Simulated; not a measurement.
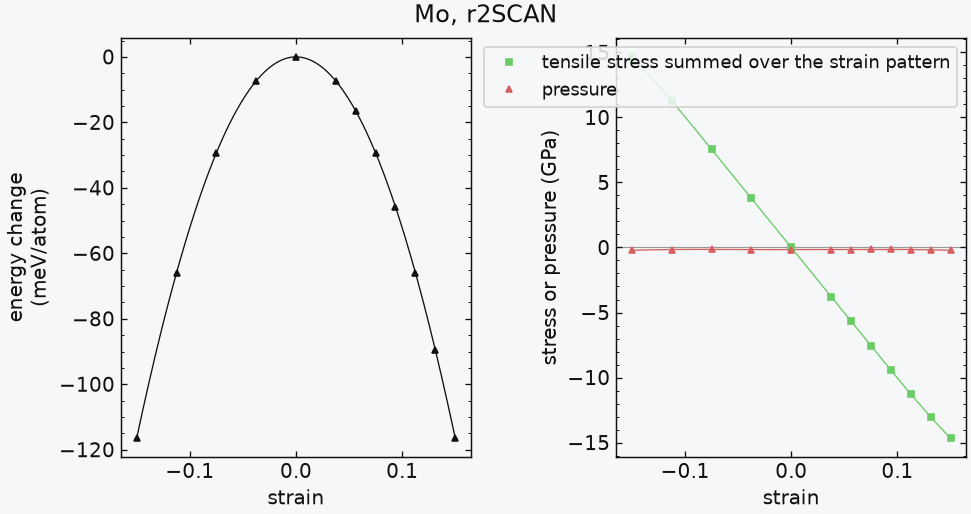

**Figure.** Energy change, tensile stress summed over the strain pattern and pressure against strain for Mo, space group P6/mmm (No. 191).

The points at strain −0.1125, −0.0375, 0.075 and 0.15 follow from computed ones by symmetry.

The energy falls on both sides, so the starting structure is a maximum along this path and is unstable to this distortion. The energy change is −116 meV/atom at strain −0.1500 and −116 meV/atom at 0.1500; the lowest computed point is at strain −0.1500 (−116 meV/atom), at the edge of the range, so the minimum may lie beyond it; the curve passes over a maximum at 0.0000 (0 meV/atom). The tensile stress summed over the strain pattern falls from 14.7 GPa at strain −0.1500 to −14.7 GPa at 0.1500, and changes sign near 0.000. The pressure goes from −0.215 GPa at strain −0.1500 to −0.215 GPa at 0.1500, not monotonically, with a high of −0.146 GPa at 0.0937. The slope of stress against strain at the start, which at zero pressure is the clamped-ion constant C44, is −102 GPa.

Method: homogeneous strain of a crystal along one Voigt pattern with engineering shear, fractional coordinates fixed, by plane-wave density functional theory with PAW datasets, free energies less that of the undisturbed cell, pressure positive in compression; scalar-relativistic. Level: r2SCAN, no spin polarisation.

- wave cutoff: 500 eV
- k mesh: 24×24×24
- occupations: Gaussian
- smearing width: 0.15 eV
- k shift: (0, 0, 0) (mesh steps)
- start: relaxed
- strain pattern: (0, 0, 0, 1, 0, 0) (xx yy zz yz xz xy with engineering shear)

Starting cell:
```xyz
1
Lattice="2.7488 0.0000 0.0000 -1.3744 2.3805 0.0000 0.0000 0.0000 2.5339" Properties=species:S:1:pos:R:3 pbc="T T T"
Mo    0.0000    0.0000    1.2670
```

Timing: 8 of the runs behind this (r2SCAN single point) needed 11 to 48 s of wall time each (median 36 s), on one thread of Intel Xeon 6975P-C (Granite Rapids). Launch command: `dft run input.yaml --threads 1 --pin off --max-ram 2560MiB --backend cpu --events-out ev --progress --plain --runs-dir out`. The hosts were shared, so the times are rough. The program was a development build.
